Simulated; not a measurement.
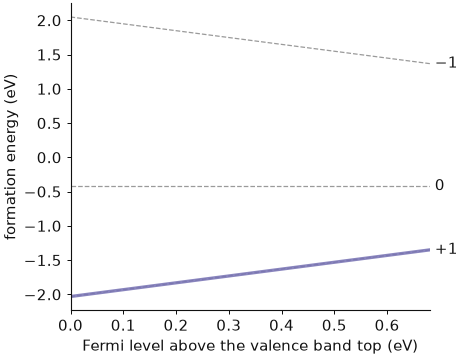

How it was computed, with an electronic-structure code: charge states of a point defect in a periodic supercell, each relaxed, energies over the elements' standard states with the Fermi level at the host's valence band top, point-charge and potential alignment terms added, no band filling term, levels over that top; plane waves with PAW datasets; energies extrapolated to zero smearing. Level: PBE, allowed.

host atoms in supercell 48; wave cutoff 420 eV; k mesh 2×2×2; occupations Gaussian; smearing width 0.01 eV; k shift (0.5, 0.5, 0.5) (mesh steps); start displacement 0 Å; defect kind substitution; removed element O; added element F; defect place (0.1934, 0.8066, 0.5) (fraction of the host cell vector); host gap 0.681 eV; static dielectric xx yy zz (14.02, 14.02, 10.89).

Cell as given: a = 4.827 Å, b = 4.827 Å, c = 3.238 Å, α = 90.00°, β = 90.00°, γ = 90.00°; 6 atoms.

Figure. Formation energy of each charge state against the Fermi level for substitution (removed O, added F) in SnO₂. The thick line follows the lowest charge state; the axis spans the host's computed gap.

Of the charges run, +1 is the lowest at every Fermi level in the gap, so no transition level between them lies inside it. Of the charges run, the lowest is +1 at the valence band top, +1 at mid-gap and +1 at the conduction band bottom, 0.68 eV higher. With the Fermi level at mid-gap the formation energy is −1.7 eV against the elements' standard states.

Caveats: a crossing between the sampled k points may be missed; charged cell in a neutralising background; coarse k mesh; fractional moment from partly filled bands; narrow smearing for a metal; potential alignment in doubt; small supercell; symmetry that the supercell leaves at the site kept.

Wall time of the runs with 48 atoms in the input: PBE single point, 5.1 s on 4 threads of Intel Xeon 6975P-C (Granite Rapids); PBE relaxation (3 runs), 2.2 to 11 min each on 4 threads of Arm Neoverse N1. Launch command: `dft run input.yaml --threads 4 --pin off --max-ram 6144MiB --backend cpu --events-out ev --progress --plain --runs-dir out`. The times give a sense of scale, and aren't a controlled comparison. The machines were shared, so the times are rough. The program was a development build.
